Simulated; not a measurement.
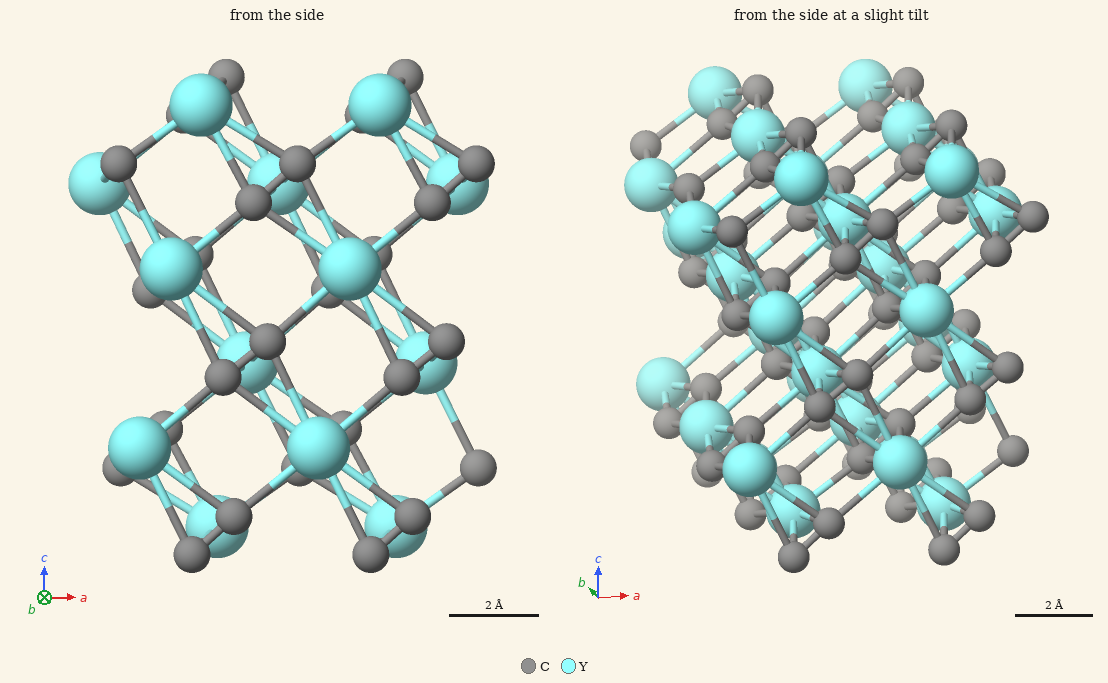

A ball-and-stick picture of a periodic slab, seen from the side and from the side at a slight tilt. The surface normal points up in side views; the vacuum is left out. 2×2 cells are drawn in the plane, with atoms at the edges repeated.

The cell holds 6 Y, 12 C. The slab was cut from bulk YC2 (I4/mmm).

Q: Which elements lie outermost on each side?

A: The top face ends in C, the bottom face in C. The two faces are alike.

Q: Give the thickness from the bottom atom to the top atom.

A: About 11 Å from the lowest to the highest atom.

Q: Which lattice plane is parallel to the surface?

A: (1 1 2).

Computational set-up: unnamed code, DFT PBE, scalar-relativistic, plane waves, PAW, cutoff 420 eV, 9×7×1 k-mesh, Gaussian smearing of 0.1 eV, no spin polarisation.

Q: What are the work functions of the two faces?

A: 3.32 eV on both faces.

The model was built from a structure based on an entry of the Crystallography Open Database, from which, or from its relaxed cell, a slab was cut. The atoms were relaxed in a fixed cell with DFT PBE, scalar-relativistic, plane waves, PAW.

The PBE relaxation behind this (18 atoms in its input) took 3.4 min on 2 threads (processor not recorded). The program was a development build.
